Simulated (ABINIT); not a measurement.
**Run report: RuN, single-point calculation**

The run: single-point calculation of RuN (2 atoms in the cell). Method and program: Kohn-Sham DFT of a periodic cell, PBE, PseudoDojo NC SR PBE v0.4.1 standard, no spin polarisation (ABINIT 10.8.3).

The structure derives from a Materials Project entry.

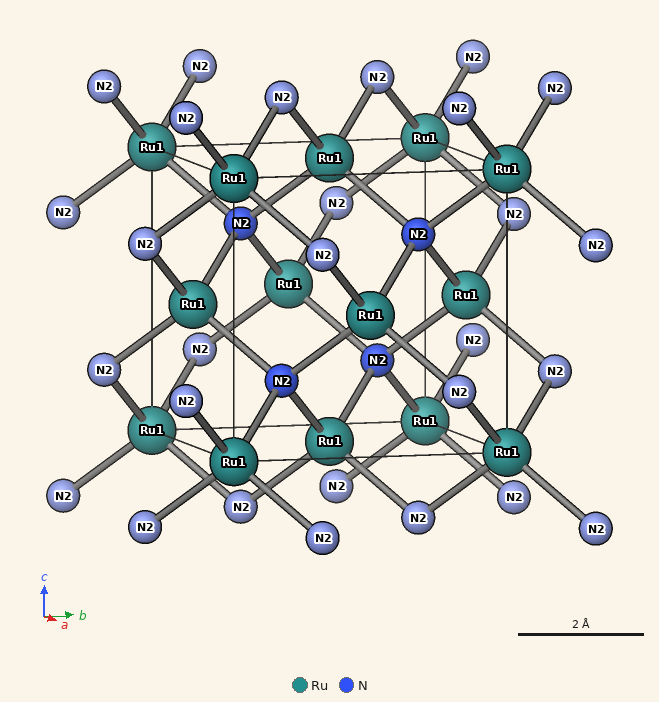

Figure 1. The input geometry (ball-and-stick view of the cell 4 times as large as that of the calculation, set on its symmetry axes, seen slightly off an axis; neighbours outside the cell are drawn fainter; atoms are numbered from 1 in the order of the input). An atom can appear more than once, as a periodic image.

**Key numbers**

- outcome: converged
- space group (tolerance 0.01 Å): F-43m (216)
- electrons treated: 21
- free energy: −3032.3089 eV
- Fermi energy: 11.985 eV
- gap on the k-point mesh: none (metallic)
- pressure: −4.93 GPa
- largest force (length of the vector): under 0.001 eV/Å
- hardware: 4 threads of Arm Neoverse V2, 24 GiB of memory available, shared host
- wall time: 8.4 s (CPU time 33 s)
- peak memory: 0.24 GiB

**Notes**

Points of doubt noted for this run: cutoff too low for stress. The cell holds an odd number of electrons but the run has no spin polarisation, so a band is left half filled.

**Input**
```
pp_dirpath "./"
pseudos "Ru.upf, N.upf"

acell 3*1.0
rprim
     0.0000000000     4.3126139089     4.3126139089
     4.3126139089     0.0000000000     4.3126139089
     4.3126139089     4.3126139089     0.0000000000
ntypat 2
znucl 44 7
natom 2
typat 1 2
xcart
     0.0000000000     0.0000000000     0.0000000000
     1.1410685000     1.1410685000     1.1410685000 Angstrom

ecut 35.0

kptopt 1
ngkpt 8 8 8
nshiftk 1
shiftk 0.0 0.0 0.0

ixc 11

nband 15
occopt 3
tsmear 0.00183747

nstep 100
tolvrs 1.0e-10

iomode 3
prtwf 0
prtden 0
prteig 0
prtebands 0
enunit 1
```

Launch command:
```bash
mpirun --bind-to none -np 4 abinit run.abi > log 2>&1
```

**Log**
```
.Version 10.8.3 of ABINIT
 Symmetries : space group F-4 3 m (#216); Bravais cF (face-center cubic)
================================================================================
 Values of the parameters that define the memory need of the present run
     intxc =       0    ionmov =       0      iscf =       7    lmnmax =       6
     lnmax =       6     mgfft =      36  mpssoang =       3    mqgrid =    3001
     natom =       2  nloc_mem =       1    nspden =       1   nspinor =       1
    nsppol =       1      nsym =      24    n1xccc =    2501    ntypat =       2
    occopt =       3   xclevel =       2
       mpw =        1604          nfft =       46656          nkpt =          29
================================================================================
================================================================================

--------------------------------------------------------------------------------
------------- Echo of variables that govern the present computation ------------
--------------------------------------------------------------------------------
 -outvars: echo values of preprocessed input variables --------
            acell      1.0000000000E+00  1.0000000000E+00  1.0000000000E+00 Bohr
              amu      1.01070000E+02  1.40067400E+01
             ecut      3.50000000E+01 Hartree
           enunit           1
              ixc          11
         kptrlatt        8    0    0      0    8    0      0    0    8
          kptrlen      4.87916566E+01
            natom           2
            nband          15
            ngfft          36      36      36
             nkpt          29
            nstep         100
             nsym          24
           ntypat           2
           occopt           3
           prtden           0
        prtebands           0
           prteig           0
            prtwf           0
            rprim      0.0000000000E+00  4.3126139089E+00  4.3126139089E+00
                       4.3126139089E+00  0.0000000000E+00  4.3126139089E+00
                       4.3126139089E+00  4.3126139089E+00  0.0000000000E+00
          spgroup         216
           tolvrs      1.00000000E-10
           tsmear      1.83747000E-03 Hartree
            typat      1  2
           xangst      0.0000000000E+00  0.0000000000E+00  0.0000000000E+00
                       1.1410684992E+00  1.1410684992E+00  1.1410684992E+00
            xcart      0.0000000000E+00  0.0000000000E+00  0.0000000000E+00
                       2.1563069545E+00  2.1563069545E+00  2.1563069545E+00
             xred      0.0000000000E+00  0.0000000000E+00  0.0000000000E+00
                       2.5000000000E-01  2.5000000000E-01  2.5000000000E-01
            znucl       44.00000    7.00000

================================================================================

 chkinp: Checking input parameters for consistency.

================================================================================
== DATASET  1 ==================================================================

--- !DatasetInfo
iteration_state: {dtset: 1, }
dimensions: {natom: 2, nkpt: 29, mband: 15, nsppol: 1, nspinor: 1, nspden: 1, mpw: 1604, }
cutoff_energies: {ecut:  35.0, pawecutdg:  -1.0, }
electrons: {nelect:   2.10000000E+01, charge:   0.00000000E+00, occopt:   3.00000000E+00, tsmear:   1.83747000E-03, }
meta: {optdriver: 0, ionmov: 0, optcell: 0, iscf: 7, paral_kgb: 0, }
...

 Exchange-correlation functional for the present dataset will be:
  GGA: Perdew-Burke-Ernzerhof functional - ixc=11
  J.P.Perdew, K.Burke, M.Ernzerhof, PRL 77, 3865 (1996)

 Real(R)+Recip(G) space primitive vectors, cartesian coordinates (Bohr,Bohr^-1):
 R(1)=  0.0000000  4.3126139  4.3126139  G(1)= -0.1159390  0.1159390  0.1159390
 R(2)=  4.3126139  0.0000000  4.3126139  G(2)=  0.1159390 -0.1159390  0.1159390
 R(3)=  4.3126139  4.3126139  0.0000000  G(3)=  0.1159390  0.1159390 -0.1159390
 Unit cell volume ucvol=  1.6041750E+02 bohr^3
 Angles (23,13,12)=  6.00000000E+01  6.00000000E+01  6.00000000E+01 degrees

 getcut: wavevector=  0.0000  0.0000  0.0000  ngfft=  36  36  36
         ecut(hartree)=     35.000   => boxcut(ratio)=   2.21640

 getcut : COMMENT -
  Note that boxcut > 2.2 ; recall that boxcut=Gcut(box)/Gcut(sphere) = 2
  is sufficient for exact treatment of convolution.
  Such a large boxcut is a waste : you could raise ecut
  e.g. ecut=   42.983681 Hartrees makes boxcut=2

--- Pseudopotential description ------------------------------------------------
- pspini: atom type   1  psp file is ./Ru.upf
12 -101130 2 -1 1584                          pspcod,pspxc,lmax,lloc,mmax
     nproj     2     2     2

- pspini: atom type   2  psp file is ./N.upf
12 -101130 1 -1 1058                          pspcod,pspxc,lmax,lloc,mmax
     nproj     2     2     0

   5.31912661E+02                                ecore*ucvol(ha*bohr**3)
--------------------------------------------------------------------------------

================================================================================

--- !BeginCycle
iteration_state: {dtset: 1, }
solver: {iscf: 7, nstep: 100, nline: 4, wfoptalg: 0, }
tolerances: {tolvrs: 1.00E-10, }
...

     iter   Etot(hartree)      deltaE(h)  residm     vres2
 ETOT  1  -111.10503094412    -1.111E+02 3.526E-01 1.303E+03
 ETOT  2  -110.02155019049     1.083E+00 1.324E-02 6.232E+03
 ETOT  3  -111.43298575285    -1.411E+00 1.522E-02 9.661E+00
 ETOT  4  -111.43501016319    -2.024E-03 2.587E-03 1.680E+00
 ETOT  5  -111.43514137809    -1.312E-04 6.617E-04 6.543E-01
 ETOT  6  -111.43529246425    -1.511E-04 3.653E-04 1.600E-02
 ETOT  7  -111.43529553689    -3.073E-06 1.215E-04 1.875E-03
 ETOT  8  -111.43529594960    -4.127E-07 6.674E-05 2.285E-05
 ETOT  9  -111.43529595439    -4.797E-09 2.235E-05 2.251E-07
 ETOT 10  -111.43529595444    -4.785E-11 1.223E-05 1.052E-09
 ETOT 11  -111.43529595444     1.037E-12 4.154E-06 2.216E-10
 ETOT 12  -111.43529595444    -4.263E-13 2.267E-06 6.055E-14

 At SCF step   12       vres2   =  6.05E-14 < tolvrs=  1.00E-10 =>converged.

 Cartesian components of stress tensor (hartree/bohr^3)
  sigma(1 1)=  1.67704516E-04  sigma(3 2)=  0.00000000E+00
  sigma(2 2)=  1.67704516E-04  sigma(3 1)=  0.00000000E+00
  sigma(3 3)=  1.67704516E-04  sigma(2 1)=  0.00000000E+00

--- !ResultsGS
iteration_state: {dtset: 1, }
comment   : Summary of ground state results
lattice_vectors:
- [  0.0000000,   4.3126139,   4.3126139, ]
- [  4.3126139,   0.0000000,   4.3126139, ]
- [  4.3126139,   4.3126139,   0.0000000, ]
lattice_lengths: [   6.09896,    6.09896,    6.09896, ]
lattice_angles: [ 60.000,  60.000,  60.000, ] # degrees, (23, 13, 12)
lattice_volume:   1.6041750E+02
convergence: {deltae: -4.263E-13, res2:  6.055E-14, residm:  2.267E-06, diffor: null, }
etotal    :  -1.11435296E+02
entropy   :   0.00000000E+00
fermie    :   4.40453740E-01
cartesian_stress_tensor: # hartree/bohr^3
- [  1.67704516E-04,   0.00000000E+00,   0.00000000E+00, ]
- [  0.00000000E+00,   1.67704516E-04,   0.00000000E+00, ]
- [  0.00000000E+00,   0.00000000E+00,   1.67704516E-04, ]
pressure_GPa:  -4.9340E+00
xred      :
- [  0.0000E+00,   0.0000E+00,   0.0000E+00, Ru]
- [  2.5000E-01,   2.5000E-01,   2.5000E-01,  N]
cartesian_forces: # hartree/bohr
- [  0.00000000E+00,   0.00000000E+00,   0.00000000E+00, ]
- [  0.00000000E+00,   0.00000000E+00,   0.00000000E+00, ]
force_length_stats: {min:   0.00000000E+00, max:   0.00000000E+00, mean:   0.00000000E+00, }
...

 Integrated electronic density in atomic spheres:
 ------------------------------------------------
 Atom  Sphere_radius  Integrated_density
    1        2.00000         12.97489285
    2        2.00000          5.33734994
================================================================================

 ----iterations are completed or convergence reached----

 Mean square residual over all n,k,spin=   57.060E-10; max=  22.671E-07
 reduced coordinates (array xred) for    2 atoms
       0.000000000000      0.000000000000      0.000000000000
       0.250000000000      0.250000000000      0.250000000000
 rms dE/dt=  5.3853E-28; max dE/dt=  5.3853E-28; dE/dt below (all hartree)
    1      -0.000000000000     -0.000000000000      0.000000000000
    2      -0.000000000000     -0.000000000000      0.000000000000

 cartesian coordinates (angstrom) at end:
    1      0.00000000000000     0.00000000000000     0.00000000000000
    2      1.14106849923248     1.14106849923248     1.14106849923248

 cartesian forces (hartree/bohr) at end:
    1      0.00000000000000     0.00000000000000     0.00000000000000
    2      0.00000000000000     0.00000000000000     0.00000000000000
 frms,max,avg= 0.0000000E+00 0.0000000E+00   0.000E+00  0.000E+00  0.000E+00 h/b

 cartesian forces (eV/Angstrom) at end:
    1      0.00000000000000     0.00000000000000     0.00000000000000
    2      0.00000000000000     0.00000000000000     0.00000000000000
 frms,max,avg= 0.0000000E+00 0.0000000E+00   0.000E+00  0.000E+00  0.000E+00 e/A
 length scales=  1.000000000000  1.000000000000  1.000000000000 bohr
              =  0.529177210544  0.529177210544  0.529177210544 angstroms
 Fermi (or HOMO) energy (eV) =  11.98536   Average Vxc (eV)= -12.69164
 Eigenvalues (   eV  ) for nkpt=  29  k points:
 kpt#   1, nband= 15, wtk=  0.00195, kpt=  0.0000  0.0000  0.0000 (reduced coord)
 -61.21760  -31.17389  -31.17389  -31.17389   -4.70994    5.06476    5.06476    5.06476
  10.37722   10.37722   13.29860   16.33261   16.33261   16.33261   26.78530
 prteigrs : prtvol=0 or 1, do not print more k-points.

--- !EnergyTerms
iteration_state     : {dtset: 1, }
comment             : Components of total free energy in Hartree
kinetic             :  3.96131726992742E+01
hartree             :  2.14421271801531E+01
xc                  : -2.00743397133734E+01
Ewald energy        : -8.21228162290909E+01
psp_core            :  3.31580204271925E+00
local_psp           : -8.04673519413502E+01
non_local_psp       :  6.85863618145419E+00
internal            : -1.11434769780214E+02
'-kT*entropy'       : -5.26174226172283E-04
total_energy        : -1.11435295954440E+02
total_energy_eV     : -3.03230887965147E+03
band_energy         : -8.45675878398733E+00
...

 Cartesian components of stress tensor (hartree/bohr^3)
  sigma(1 1)=  1.67704516E-04  sigma(3 2)=  0.00000000E+00
  sigma(2 2)=  1.67704516E-04  sigma(3 1)=  0.00000000E+00
  sigma(3 3)=  1.67704516E-04  sigma(2 1)=  0.00000000E+00

-Cartesian components of stress tensor (GPa)         [Pressure= -4.9340E+00 GPa]
- sigma(1 1)=  4.93403721E+00  sigma(3 2)=  0.00000000E+00
- sigma(2 2)=  4.93403721E+00  sigma(3 1)=  0.00000000E+00
- sigma(3 3)=  4.93403721E+00  sigma(2 1)=  0.00000000E+00

== END DATASET(S) ==============================================================
================================================================================

 -outvars: echo values of variables after computation  --------
            acell      1.0000000000E+00  1.0000000000E+00  1.0000000000E+00 Bohr
           etotal     -1.1143529595E+02
            fcart      0.0000000000E+00  0.0000000000E+00  0.0000000000E+00
                       0.0000000000E+00  0.0000000000E+00  0.0000000000E+00
            rprim      0.0000000000E+00  4.3126139089E+00  4.3126139089E+00
                       4.3126139089E+00  0.0000000000E+00  4.3126139089E+00
                       4.3126139089E+00  4.3126139089E+00  0.0000000000E+00
           strten      1.6770451616E-04  1.6770451616E-04  1.6770451616E-04
                       0.0000000000E+00  0.0000000000E+00  0.0000000000E+00
           xangst      0.0000000000E+00  0.0000000000E+00  0.0000000000E+00
                       1.1410684992E+00  1.1410684992E+00  1.1410684992E+00
             xred      0.0000000000E+00  0.0000000000E+00  0.0000000000E+00
                       2.5000000000E-01  2.5000000000E-01  2.5000000000E-01
 Calculation completed.
```
